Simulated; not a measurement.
# Mending a geometry relaxation on MoTe2

System: MoTe2 (slab, 6 atoms in the cell).
Method of run A: DFT, PBE, dispersion d3bj, plane waves, PAW, PAW set soft_1.

The structure derives from an entry of the Crystallography Open Database. The input holds or restrains some coordinates. Text and figures count atoms from 1; the logs count them from 0 in places.

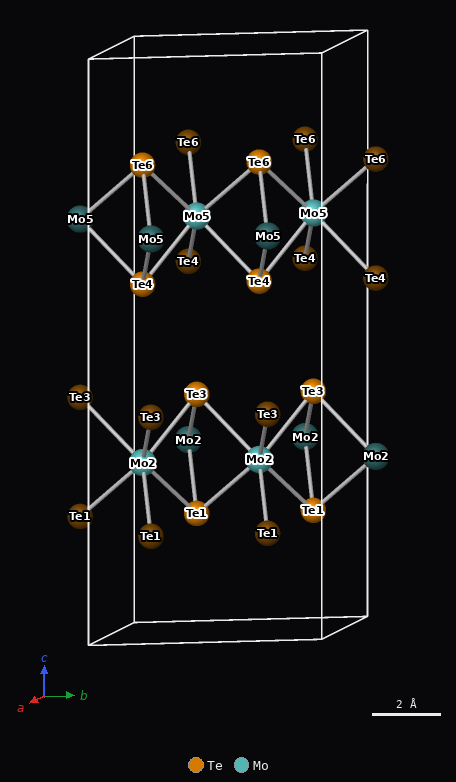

Figure 1. The structure as given in the input (ball-and-stick view of the 1 × 2 repeat of the cell, with the vacuum cut short, seen slightly off an axis; neighbours outside the cell are drawn fainter; atoms are numbered from 1 in the order of the input). An atom can appear more than once, as a periodic image. Near neighbours in the periodic cell (some may lie outside the picture): Te has 3 Mo at 2.72 Å; Mo has 6 Te at 2.72 Å.

Input file, run A:
```yaml
crystal:
  lattice:
    - [3.5038817003, 0.0, 0.0]
    - [-1.7519408501, 3.0344505643, 0.0]
    - [0.0, 0.0, 24.767719909]
  atoms:
    - { symbol: Te, position: [0.3333333333, 0.6666666667, 0.1816881011] }
    - { symbol: Mo, position: [0.6666666667, 0.3333333333, 0.2550123525] }
    - { symbol: Te, position: [0.3333333333, 0.6666666667, 0.3283368177] }
    - { symbol: Te, position: [0.6666666667, 1.3333333333, 0.4746335819] }
    - { symbol: Mo, position: [0.3333333333, 1.6666666667, 0.547952652] }
    - { symbol: Te, position: [0.6666666667, 1.3333333333, 0.6212759809] }
basis:
  ecutwfc: 420
kpoints:
  mp_grid: { grid: [9, 9, 1] }
hamiltonian:
  xc: pbe
  pseudopotentials: { kind: paw, paw: { folder: soft_1 } }
  dispersion: d3bj
scf:
  occupations: { method: gaussian, width: 0.05 }
  NELM: 400
  max_iter: 50
output:
  forces: true
  eigenvalues: true
relax:
  adjacent_minimum: "off"
  f_tol: 0.003
  max_steps: 20
  constraints: [{ site: 0 }, { sites: [1, 2, 3, 4, 5], fix: xy }]
efield:
  axis: 3
  dipole_correction: true
  ramp_width: 0.04
```

Command:
```bash
dft run input.yaml --threads 1 --pin off --max-ram 3072MiB --backend cpu --events-out ev --progress --plain --runs-dir out
```

Hardware: 1 thread of Intel Xeon (Sapphire Rapids), 32 GiB of memory available, shared host.

Output (run A):
```
Error: YAML parse error: error: line 23 column 3: unknown field `NELM`, expected one of max_iter, algorithm, n_extra_bands, self_checks, convergence, lower_state_search, omitted_lower_state_checks, lower_solution_reach, mixing, occupations, eigensolver, initial_density, exx
  --> <input>:23:3
   |
21 | scf:
22 |   occupations: { method: gaussian, width: 0.05 }
23 |   NELM: 400
   |   ^ unknown field `NELM`, expected one of max_iter, algorithm, n_extra_bands, self_checks, convergence, lower_state_search, omitted_lower_state_checks, lower_solution_reach, mixing, occupations, eigensolver, initial_density, exx
24 |   max_iter: 50
25 | output:
   |
```

### Diagnose this run and give a change of the input that cures it.

This input holds a deliberate fault: a keyword of another program (`scf.NELM`). The program refused the input: “YAML parse error: error: line 23 column 3: unknown field `NELM`, expected one of max_iter, algorithm, n_extra_bands, self_checks, convergence, lower_state_search, omitted_lower_state_checks, lower_solution_reach, mixing, occupations, eigensolver, initial_density, exx --> <input>:23:3 | 21 | scf: 22 | occupations: { …”

A run of the same system that converges differs from this input as follows (lines with − go, lines with + come):
```diff
-  NELM: 400
-  max_iter: 50
```

Output, shortened to warnings, some set-up lines, iterations and results (run B):
```
Basis set: ecut = 420 eV, 5141 PW (Γ), exchange–correlation on 48×48×360 points (8 copies of the dense FFT grid, shifted against one another)
Symmetry: 6 space group operations
k-points: 12 of 81 (time reversal used)
Initial density: superposition of atomic densities (neutral atoms: chi_scale 0, normalization atom)
[...]
SCF iter   1: F=—  HF=-37837.906521 eV  |F-HF|=—  |Δ(HF+E_count)|=         —  Δρ=3.69e-2  dr2=4.83e0  ethr=3.10e-3  p=0.000 e·Å  D=4.10e-8 V/Å  ΔV_dip=-0.00 eV  …
SCF iter   2: F=—  HF=-37837.025063 eV  |F-HF|=—  |Δ(HF+E_count)|=   8.81e-1  Δρ=1.64e-2  dr2=2.90e0  ethr=3.10e-3  p=0.000 e·Å  D=3.14e-5 V/Å  ΔV_dip=-0.00 eV  …
SCF iter   3: F=—  HF=-37836.732185 eV  |F-HF|=—  |Δ(HF+E_count)|=   2.93e-1  Δρ=1.19e-2  dr2=4.47e-1  ethr=3.10e-3  p=-0.000 e·Å  D=-4.22e-6 V/Å  ΔV_dip=0.00 eV  …
SCF iter   4: F=—  HF=-37836.658204 eV  |F-HF|=—  |Δ(HF+E_count)|=   7.40e-2  Δρ=4.99e-3  dr2=8.04e-2  ethr=4.86e-4  p=0.000 e·Å  D=2.48e-6 V/Å  ΔV_dip=-0.00 eV  …
SCF iter   5: F=—  HF=-37836.643508 eV  |F-HF|=—  |Δ(HF+E_count)|=   1.47e-2  Δρ=9.85e-4  dr2=5.26e-3  ethr=8.74e-5  p=0.000 e·Å  D=3.01e-5 V/Å  ΔV_dip=-0.00 eV  …
[... 63 lines ...]
SCF iter   8: F=—  HF=-37836.680361 eV  |F-HF|=—  |Δ(HF+E_count)|=   1.28e-8  Δρ=1.52e-6  dr2=1.77e-8  ethr=3.28e-10  p=-0.000 e·Å  D=-1.54e-5 V/Å  ΔV_dip=0.00 eV  …
SCF iter   9: F=—  HF=-37836.680361 eV  |F-HF|=—  |Δ(HF+E_count)|=   1.71e-9  Δρ=1.25e-6  dr2=1.55e-8  ethr=9.78e-12  p=-0.000 e·Å  D=-4.51e-6 V/Å  ΔV_dip=0.00 eV  …
SCF iter  10: F=-37836.680361 eV  HF=-37836.680361 eV  |F-HF|=4.51e-10  |Δ(HF+E_count)|=   1.38e-9  Δρ=2.70e-7  dr2=6.50e-10  ethr=9.78e-12  p=-0.000 e·Å  D=-5.77e-6 V/Å  …
SCF 6 converged in 10 iterations: F = -37836.680361 eV  dr2 = 6.50e-10
relax step   6: F+E_penalty+E_count = -37836.68036105 eV  Δ(F+E_penalty+E_count) = -6.537e-5 eV  max|allowed force component| = 2.888e-3 eV/Å  Δτ_max = 0.0146 Å  (10 SCF …
SCF converged after 10 iterations
Free energy (F): -37836.680361 eV
Harris-Foulkes:  -37836.680361 eV  (|F-HF|=4.51e-10)
Internal energy: -37836.680361 eV  (E = F + TS)
E sigma→0 (E₀):  -37836.680361 eV
Fermi energy:    5.540290 eV
Dipole field:    D = 0.000012 V/Å  (p = 0.000017 e·Å, saw-weighted, corrected)
Work function:   Φ+ = 4.2131 eV   Φ− = 4.2134 eV
Levels:          The Fermi level and band energies are counted from a zero that moves with the ramp; work functions are not
--- Per-component energies (eV) ---
  E_band       = -1824.210646
  E_kinetic    = 1536.555075
  E_local      = -74660.885805  (includes V_loc(G=0)·N_el)
  E_nonlocal   = 565.144929
  E_hartree    = 36745.786775
  E_xc         = -842.541901
  E_vxc        = -847.669570  (∫ρ·V_xc dr)
  E_paw        = -25112.400767  (= ΣΔE_a)
  E_vpaw       = -1908.929691  (= ΣTr[D̂ρ^β])
  E_aug_tail   = 0.000466  (compensation charges beyond the density's cutoff)
  E_efield     = 0.000000  (sawtooth field / dipole correction)
  E_vefield    = 0.000215  (∫n·V_field dr)
  E_ewald      = 23934.508691
  E_disp       = -2.847825  (pairwise vdW)
  E_smearing   = -0.000000  (= −TS)
  E_closure    = -0.000000  (closes the sum)
  Σ components = -37836.680361   (vs F -37836.680361, Δ=0.00e0)
--- Forces (eV/Å), atoms counted from 1 ---
  atom   1  Te     0.00000000     0.00000000     0.00239974
  atom   2  Mo    -0.00000000    -0.00000000    -0.00002983
  atom   3  Te     0.00000000     0.00000000    -0.00288797
  atom   4  Te    -0.00000000    -0.00000000     0.00152654
  atom   5  Mo     0.00000000     0.00000000    -0.00037825
  atom   6  Te    -0.00000000    -0.00000000    -0.00062837
  max |Σ_I F_I| component: 1.87e-6 eV/Å
--- Relaxed structure (6 steps of the walk, 6 accepted, 0 SCFs on fresh bases) ---
  F+E_penalty+E_count = -37836.68036105 eV   max|allowed force component| = 2.888e-3 eV/Å
  atoms:
    - { symbol: Te, position: [0.3333333333333333, 0.6666666666666666, 0.18168810110000003] }
    - { symbol: Mo, position: [0.6666666666666667, 0.3333333333333333, 0.25497420805895377] }
    - { symbol: Te, position: [0.3333333333333333, 0.6666666666666666, 0.3283373819064875] }
    - { symbol: Te, position: [0.6666666666666667, 1.3333333333333333, 0.4582186325792444] }
    - { symbol: Mo, position: [0.33333333333333337, 1.6666666666666663, 0.5315778663474925] }
    - { symbol: Te, position: [0.6666666666666667, 1.3333333333333333, 0.6048586392460126] }
```

The two runs side by side:

| quantity | run A | run B |
| --- | --- | --- |
| outcome | refused | converged |
| free energy per atom (eV) | – | −6306.1134 |
| gap on the mesh (eV) | – | 0.91 |
| work function (eV) | – | 4.21 |
| largest force (eV/Å) | – | 0.003 |
| SCF iterations | – | 61 |
| irreducible k-points | – | 12 |
